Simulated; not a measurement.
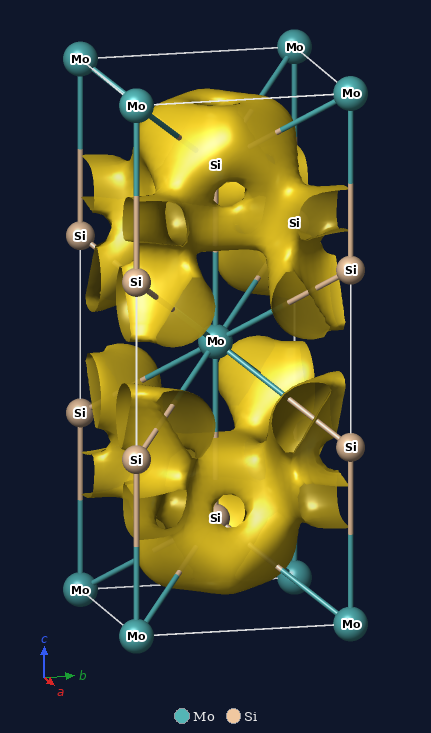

Si2Mo. Isosurface of the electron localisation function at 0.55 (yellow), seen slightly off an axis. Core shells and regions of very low density are left out. Sticks mark near contacts.

Space group I4/mmm; not relaxed (largest force 0.4 eV/Å); computed pressure about −6 GPa in this cell.

The calculation used Kohn-Sham DFT of a periodic cell, LDA, built-in PAW.

In a PAW calculation such maps are meaningful between the atoms, not at the nuclei.

The calculation's input:

```
crystal:
  lattice:
    - [-1.6, 1.6, 3.9305]
    - [1.6, -1.6, 3.9305]
    - [1.6, 1.6, -3.9305]
  atoms:
    - { symbol: Mo, position: [0.0, 0.0, 0.0] }
    - { symbol: Si, position: [0.667, 0.667, 0.0] }
    - { symbol: Si, position: [0.333, 0.333, 0.0] }
hamiltonian:
  xc: lda
  pseudopotentials: { kind: paw }
kpoints:
  mp_grid: { grid: [12, 12, 12] }
  band_path:
    path:
      - [[0.0, 0.0, 0.0], [0.0, 0.0, 0.5], [-0.0828541695, 0.0828541695, 0.5], [-0.2914270847, 0.2914270847, 0.2914270847], [0.0, 0.0, 0.0], [0.5, 0.5, -0.5], [0.2914270847, 0.7085729153, -0.2914270847], [0.0, 0.5, 0.0], [0.25, 0.25, 0.25], [0.5, 0.5, -0.0828541695], [0.5, 0.5, -0.5]]
      - [[0.0, 0.0, 0.5], [0.25, 0.25, 0.25]]
    npoints: 14
scf:
  occupations: { method: fermi_dirac, width: 0.05 }
  n_extra_bands: 7
output:
  forces: true
  stress: true
  eigenvalues: true
  fatbands: false
  write_density: true
  write_potential: true
  elf: true
  volumetric_format: npy
```

Run with:

```sh
dft run input.yaml --threads 2 --pin off --max-ram 5632MiB --backend cpu --events-out ev --progress --plain --runs-dir out
```

Below, planes, directions and counts refer to the conventional cell (a = 3.20 Å, b = 3.20 Å, c = 7.86 Å, α = 90.00°, β = 90.00°, γ = 90.00°).

**Where are the electrons localised?**

The ELF exceeds this value in sheets that run through the cell in two directions, counted in one cell of 6 atoms. Regions shared between cells count once. Along the contacts the grid gives the following. Si–Mo (2.62 Å): the ELF peaks at about 0.70 in the valence shell of Si, 0.9 Å from its nucleus, and is about 0.40 at the midpoint.

**Does the calculation make it a metal, or give it a gap?**

It has no gap at the Fermi level at this level of theory.

The LDA band structure behind this (3 atoms in its input) took 3.3 s of wall time on 2 threads of Intel Xeon 6975P-C (Granite Rapids), with a peak memory of 0.5 GiB. The host was shared with other jobs. The program was a development build.
